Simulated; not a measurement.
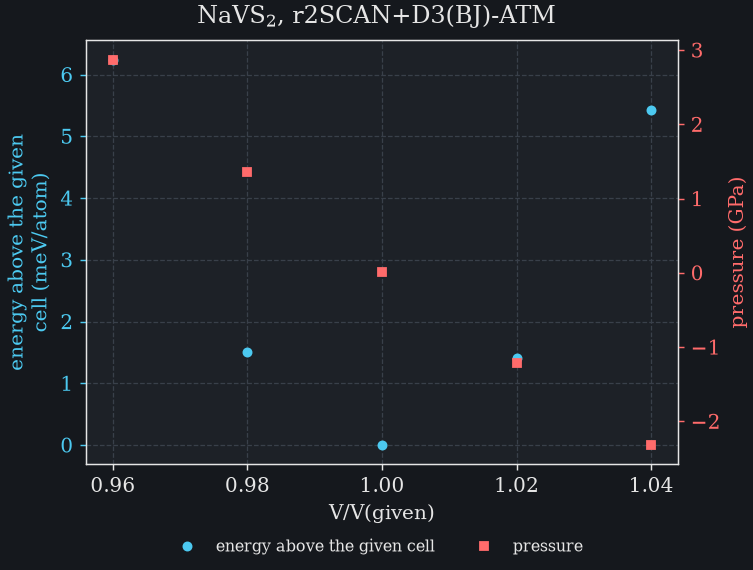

The plot gives the computed energy above the given cell and pressure against V/V(given) for NaVS₂, space group R3m (No. 160).

Structure:
```cif
data_structure
_symmetry_space_group_name_H-M 'P 1'
_symmetry_Int_Tables_number 1
_cell_length_a 6.8988
_cell_length_b 6.8988
_cell_length_c 6.8988
_cell_angle_alpha 29.883
_cell_angle_beta 29.883
_cell_angle_gamma 29.883
_cell_volume 72.18
loop_
_atom_site_label
_atom_site_type_symbol
_atom_site_fract_x
_atom_site_fract_y
_atom_site_fract_z
_atom_site_occupancy
Na1 Na 0.83350 0.83350 0.83350 1
V1 V 0.00245 0.00245 0.00245 1
S1 S 0.60043 0.60043 0.60043 1
S2 S 0.40362 0.40362 0.40362 1
```

How it was computed, with an electronic-structure code: plane-wave density functional theory, PAW datasets, Gaussian smearing 0.05 eV: equation of state, the given zero-pressure cell scaled in volume with shape and atoms relaxed. Level: r2SCAN with D3(BJ)-ATM, collinear spin. The state reached is ferromagnetic.

exact exchange fraction 0; fraction rule fixed; exchange screening 0 1/Å; wave cutoff 500 eV; k mesh 8×8×8.

V(given) is 18.05 Å³/atom.

Question: Where does the curve of the energy above the given cell have its lowest point?

Answer: The lowest computed point is at V/V(given) 1.00 (0.00 meV/atom).

Question: What does the pressure do across the range?

Answer: It falls from 2.87 GPa at V/V(given) 0.96 to −2.32 GPa at 1.04, and changes sign near 1.00.

Caveats: a gap on the mesh alone may be smaller or close between its points.

The computed values:

```json
{"V/V(given)": "0.96", "energy above the given cell (meV/atom)": "6.24", "pressure (GPa)": "2.87"}
{"V/V(given)": "0.98", "energy above the given cell (meV/atom)": "1.50", "pressure (GPa)": "1.36"}
{"V/V(given)": "1.00", "energy above the given cell (meV/atom)": "0.00", "pressure (GPa)": "0.01"}
{"V/V(given)": "1.02", "energy above the given cell (meV/atom)": "1.41", "pressure (GPa)": "-1.22"}
{"V/V(given)": "1.04", "energy above the given cell (meV/atom)": "5.42", "pressure (GPa)": "-2.32"}
```

Cost: 5 of the runs behind this (inputs of 4 atoms) needed 39 to 72 s of wall time each (median 67 s), on 4 threads of Arm Neoverse V1. Launch command: `dft run input.yaml --threads 4 --pin off --max-ram 8192MiB --backend cpu --events-out ev --progress --plain --runs-dir out`. The hosts were shared with other jobs. The program was a development build.
